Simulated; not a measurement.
# What a change does: single-point calculation on Cr

System: Cr (Im-3m, 1 atom in the cell).
Method of run 1: Kohn-Sham DFT of a periodic cell, r2SCAN, built-in PAW, spin-polarised.

The structure derives from a Materials Project entry. Text and figures count atoms from 1; the logs count them from 0 in places.

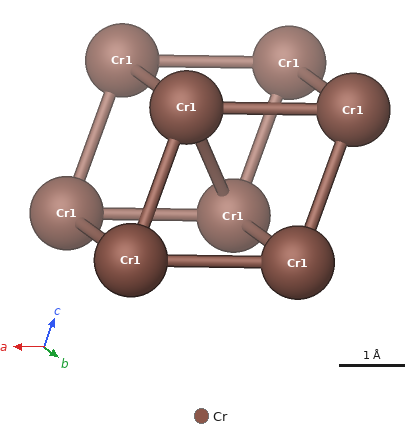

Fig. 1: The structure (ball-and-stick view of the cell of the calculation, seen at an oblique angle; atoms are numbered from 1 in the order of the input). Near neighbours in the crystal (not all of them lie inside the picture): Cr has 8 Cr at 2.60 Å.

### Input, run 1
```yaml
crystal:
  lattice:
    - [-1.5039841504, 1.5039841504, 1.5039841504]
    - [1.5039841504, -1.5039841504, 1.5039841504]
    - [1.5039841504, 1.5039841504, -1.5039841504]
  atoms:
    - { symbol: Cr, position: [0.0, 0.0, 0.0], spin: 3.0 }
hamiltonian:
  xc: r2scan
  pseudopotentials: { kind: paw }
magnetization:
  spin_polarized: true
kpoints:
  mp_grid: { grid: [12, 12, 12] }
scf:
  occupations: { method: fermi_dirac, width: 0.05 }
output:
  forces: true
  stress: true
  eigenvalues: true
```

Launched with:
```bash
dft run input.yaml --threads 2 --pin off --max-ram 5632MiB --backend cpu --events-out ev --progress --plain --runs-dir out
```

Hardware: 2 threads of Arm Neoverse V2, 24 GiB of memory available, shared host.

### Output, shortened to warnings, some set-up lines, iterations and results (run 1)
```
WARN: the starting moments were not kept: the SCF closed with an absolute magnetisation of 2.3e-6 μB, where they sum to 3 μB in size (1 site). That is at most 0.1 of that sum. Measured as dr2_m measures the in/out step, that magnetisation stands 3.0e-12 eV from none, at or under the dr2_threshold of 1.0e-7 eV: it is no larger than a step whose dr2_m would equal this threshold. The system may hold …
Basis set: ecut = 500 eV, 369 PW (Γ), exchange–correlation on 80×80×80 points (64 copies of the dense FFT grid, shifted against one another)
Symmetry: 48 space group operations
k-points: 72 of 1728
Initial density: superposition of atomic densities (chi_scale 0.1, normalization cell)
[...]
SCF iter   1: F=—  HF=-3382.216840 eV  |F-HF|=—  |Δ(HF+E_count)|=         —  Δρ=1.32e-1 (↑1.32e-1 ↓5.45e-2)  dr2=3.58e0  dr2_τ=2.26e-2  dr2_m=3.51e-1  M=2.161 μB ∫|m|=2.161 …
SCF iter   2: F=—  HF=-3381.375781 eV  |F-HF|=—  |Δ(HF+E_count)|=   8.41e-1  Δρ=3.29e-2 (↑1.64e-2 ↓3.29e-2)  dr2=2.31e-1  dr2_τ=6.10e-3  dr2_m=3.00e-2  M=2.120 μB ∫|m|=2.123 …
SCF iter   3: F=—  HF=-3383.856119 eV  |F-HF|=—  |Δ(HF+E_count)|=         —  Δρ=1.99e-1 (↑1.99e-1 ↓1.70e-1)  dr2=2.37e-1  dr2_τ=1.35e-1  dr2_m=4.17e0  M=0.049 μB ∫|m|=0.135 …
SCF iter   4: F=—  HF=-3382.266039 eV  |F-HF|=—  |Δ(HF+E_count)|=    1.59e0  Δρ=3.17e-2 (↑2.37e-2 ↓3.17e-2)  dr2=2.95e-1  dr2_τ=2.58e-3  dr2_m=3.07e-3  M=0.018 μB ∫|m|=0.057 …
SCF iter   5: F=—  HF=-3382.158069 eV  |F-HF|=—  |Δ(HF+E_count)|=   1.08e-1  Δρ=4.97e-3 (↑1.35e-3 ↓4.97e-3)  dr2=1.29e-3  dr2_τ=6.19e-4  dr2_m=9.89e-4  M=0.020 μB ∫|m|=0.050 …
[... 7 lines ...]
SCF iter  13: F=—  HF=-3382.165606 eV  |F-HF|=—  |Δ(HF+E_count)|=   6.06e-9  Δρ=2.65e-6 (↑2.65e-6 ↓2.35e-6)  dr2=1.08e-10  dr2_τ=4.96e-11  dr2_m=6.63e-10  M=0.000 μB …
SCF iter  14: F=—  HF=-3382.165606 eV  |F-HF|=—  |Δ(HF+E_count)|=   3.39e-9  Δρ=1.20e-6 (↑1.20e-6 ↓8.36e-7)  dr2=1.53e-11  dr2_τ=5.20e-12  dr2_m=1.23e-10  M=0.000 μB …
SCF iter  15: F=—  HF=-3382.165606 eV  |F-HF|=—  |Δ(HF+E_count)|=   1.53e-9  Δρ=8.35e-7 (↑4.75e-7 ↓8.35e-7)  dr2=2.84e-11  dr2_τ=1.76e-12  dr2_m=5.06e-11  M=-0.000 μB …
SCF iter  16: F=-3382.165606 eV  HF=-3382.165606 eV  |F-HF|=3.77e-11  |Δ(HF+E_count)|=  5.20e-10  Δρ=1.85e-7 (↑1.85e-7 ↓1.52e-7)  dr2=3.53e-13  dr2_τ=1.16e-13  dr2_m=3.47e-12 …
SCF 1 converged in 16 iterations: F = -3382.165606 eV  dr2 = 3.53e-13
WARN: the starting moments were not kept: the SCF closed with an absolute magnetisation of 2.3e-6 μB, where they sum to 3 μB in size (1 site). That is at most 0.1 of that sum. Measured as dr2_m measures the in/out step, that magnetisation stands 3.0e-12 eV from none, at or under the dr2_threshold …
this state was not tested for a lower state beside it, because the mixer in use, unlike msr1, does not test its closes by its own steps (another_mixer; see scf.mixing.algorithm and scf.lower_state_search)
SCF converged after 16 iterations
Magnetization: -0.0000 μB (7.0000 up, 7.0000 down)
Absolute magnetization: 0.0000 μB (∫|ρ↑−ρ↓|, with the PAW one-centre terms)
Spin contamination: 0.0000 ħ² per cell (⟨S²⟩ above its minimum at these occupations)
Per-site moments (μB) at R_I (Å): [(-7.629794957723855e-7, 1.0745529969368337)]
Free energy (F): -3382.165606 eV
Harris-Foulkes:  -3382.165606 eV  (|F-HF|=3.77e-11)
Internal energy: -3382.159285 eV  (E = F + TS)
E sigma→0 (E₀):  -3382.162446 eV
Entropy (-TS):   -0.006321 eV (-6.321 meV/atom)
Fermi energy:    15.802064 eV
--- Per-component energies (eV) ---
  E_band       = -208.460864
  E_kinetic    = 339.047927
  E_local      = -1312.756507  (includes V_loc(G=0)·N_el)
  E_nonlocal   = 77.313142
  E_hartree    = 559.073533
[...]
```

Run 2 used a changed input.

### The two runs side by side

```csv
quantity,run 1,run 2
outcome,converged,converged
free energy per atom (eV),−3382.1656,−3322.6255
"energy per atom, smearing taken to zero (eV)",−3382.1624,−3322.6222
gap on the mesh (eV),0.00,0.00
net moment of the cell (μB),0.00,0.00
absolute moment of the cell (μB),0.00,0.00
pressure (GPa),−34.59,−42.14
largest force (eV/Å),0.000,0.000
SCF iterations,16,9
irreducible k-points,72,72
plane waves at Γ,369,249
wall time (shared host),3.6 s,1.4 s
```

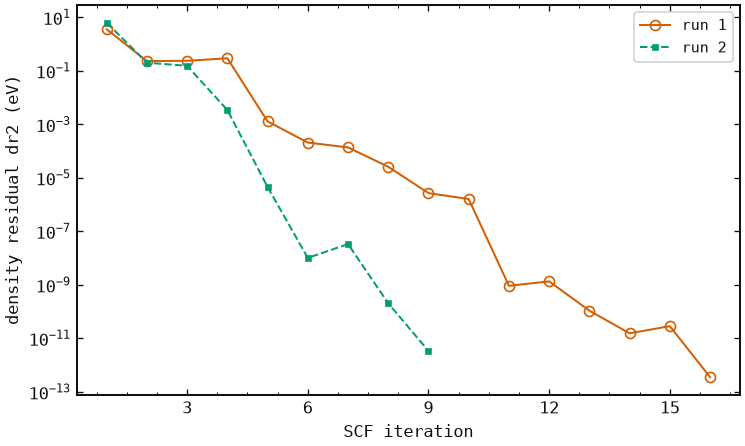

Fig. 2: Convergence of the two runs: density residual dr2 against the SCF iteration. Run 1 takes 16 iterations in all, and run 2 takes 9.

Which change of the input explains these differences?

The change (lines with − go, lines with + come):
```diff
-  xc: r2scan
+  xc: lda
```

The total energies belong to different methods, so their difference says nothing on which is more stable or more accurate. The pressure goes from −34.59 to −42.14 GPa. The functional changes from r2SCAN to LDA. The SCF takes 9 iterations against 16. The default cutoff goes from 500 to 420 eV with the change. The plane waves at Γ go from 369 to 249.

### Output, shortened to warnings, some set-up lines, iterations and results (run 2)
```
WARN: the starting moments were not kept: the SCF closed with an absolute magnetisation of 1.5e-7 μB, where they sum to 3 μB in size (1 site). That is at most 0.1 of that sum. Measured as dr2_m measures the in/out step, that magnetisation stands 4.2e-15 eV from none, at or under the dr2_threshold of 1.0e-7 eV: it is no larger than a step whose dr2_m would equal this threshold. The system may hold …
Basis set: ecut = 420 eV, 249 PW (Γ)
Symmetry: 48 space group operations
k-points: 72 of 1728
Initial density: superposition of atomic densities (chi_scale 0.1, normalization cell)
[...]
SCF iter   1: F=—  HF=-3325.846545 eV  |F-HF|=—  |Δ(HF+E_count)|=         —  Δρ=3.28e-1 (↑3.28e-1 ↓1.35e-1)  dr2=6.30e0  dr2_m=6.16e0  M=0.103 μB ∫|m|=0.114 μB  β_m=0.30  …
SCF iter   2: F=—  HF=-3323.192275 eV  |F-HF|=—  |Δ(HF+E_count)|=    2.65e0  Δρ=1.65e-1 (↑1.65e-1 ↓1.44e-1)  dr2=2.02e-1  dr2_m=2.93e0  M=0.130 μB ∫|m|=0.132 μB  β_m=0.43  …
SCF iter   3: F=—  HF=-3322.748946 eV  |F-HF|=—  |Δ(HF+E_count)|=   4.43e-1  Δρ=8.11e-2 (↑8.11e-2 ↓5.21e-2)  dr2=1.54e-1  dr2_m=5.39e-1  M=0.075 μB ∫|m|=0.075 μB  β_m=0.50  …
SCF iter   4: F=—  HF=-3322.624718 eV  |F-HF|=—  |Δ(HF+E_count)|=   1.24e-1  Δρ=4.06e-3 (↑3.11e-3 ↓4.06e-3)  dr2=3.43e-3  dr2_m=8.37e-4  M=0.014 μB ∫|m|=0.015 μB  β_m=0.75  …
SCF iter   5: F=—  HF=-3322.625497 eV  |F-HF|=—  |Δ(HF+E_count)|=   7.79e-4  Δρ=6.07e-4 (↑6.07e-4 ↓5.12e-4)  dr2=4.55e-6  dr2_m=3.68e-5  M=0.002 μB ∫|m|=0.002 μB  β_m=0.83  …
SCF iter   6: F=—  HF=-3322.625503 eV  |F-HF|=—  |Δ(HF+E_count)|=   6.40e-6  Δρ=8.84e-5 (↑8.40e-5 ↓8.84e-5)  dr2=1.01e-8  dr2_m=9.16e-7  M=0.000 μB ∫|m|=0.001 μB  β_m=0.91  …
SCF iter   7: F=—  HF=-3322.625505 eV  |F-HF|=—  |Δ(HF+E_count)|=   1.49e-6  Δρ=1.59e-5 (↑3.84e-6 ↓1.59e-5)  dr2=3.33e-8  dr2_m=6.80e-9  M=0.000 μB ∫|m|=0.000 μB  β_m=0.96  …
SCF iter   8: F=—  HF=-3322.625505 eV  |F-HF|=—  |Δ(HF+E_count)|=  1.59e-11  Δρ=1.08e-6 (↑1.08e-6 ↓8.70e-7)  dr2=2.03e-10  dr2_m=4.68e-11  M=0.000 μB ∫|m|=0.000 μB  β_m=0.98  …
SCF iter   9: F=-3322.625505 eV  HF=-3322.625505 eV  |F-HF|=2.27e-12  |Δ(HF+E_count)|=  1.27e-11  Δρ=8.89e-8 (↑8.89e-8 ↓8.50e-8)  dr2=3.36e-12  dr2_m=7.43e-14  M=0.000 μB …
SCF 1 converged in 9 iterations: F = -3322.625505 eV  dr2 = 3.36e-12
WARN: the starting moments were not kept: the SCF closed with an absolute magnetisation of 1.5e-7 μB, where they sum to 3 μB in size (1 site). That is at most 0.1 of that sum. Measured as dr2_m measures the in/out step, that magnetisation stands 4.2e-15 eV from none, at or under the dr2_threshold …
SCF converged after 9 iterations
Magnetization: 0.0000 μB (7.0000 up, 7.0000 down)
Absolute magnetization: 0.0000 μB (∫|ρ↑−ρ↓|, with the PAW one-centre terms)
Spin contamination: 0.0000 ħ² per cell (⟨S²⟩ above its minimum at these occupations)
Per-site moments (μB) at R_I (Å): [(7.370009188826642e-8, 1.0745529969368337)]
Free energy (F): -3322.625505 eV
Harris-Foulkes:  -3322.625505 eV  (|F-HF|=2.27e-12)
Internal energy: -3322.618982 eV  (E = F + TS)
E sigma→0 (E₀):  -3322.622243 eV
Entropy (-TS):   -0.006523 eV (-6.523 meV/atom)
Fermi energy:    15.624852 eV
--- Per-component energies (eV) ---
  E_band       = -191.976004
  E_kinetic    = 339.417766
  E_local      = -1321.045466  (includes V_loc(G=0)·N_el)
  E_nonlocal   = 82.132588
  E_hartree    = 561.000697
  E_xc         = -137.440497
  E_vxc        = -176.246914  (∫ρ·V_xc dr)
  E_paw        = -1139.731065  (= ΣΔE_a)
  E_vpaw       = -238.235789  (= ΣTr[D̂ρ^β])
[...]
```

For run 1: Warnings: some starting moments were not kept; the state was not tested for a lower one. Points of doubt noted for this run: state may lie high. The cell is under a tension of 35 GPa at this level, so it is not at its equilibrium volume. For run 2: Warnings: some starting moments were not kept. The cell is under a tension of 42 GPa at this level, so it is not at its equilibrium volume.
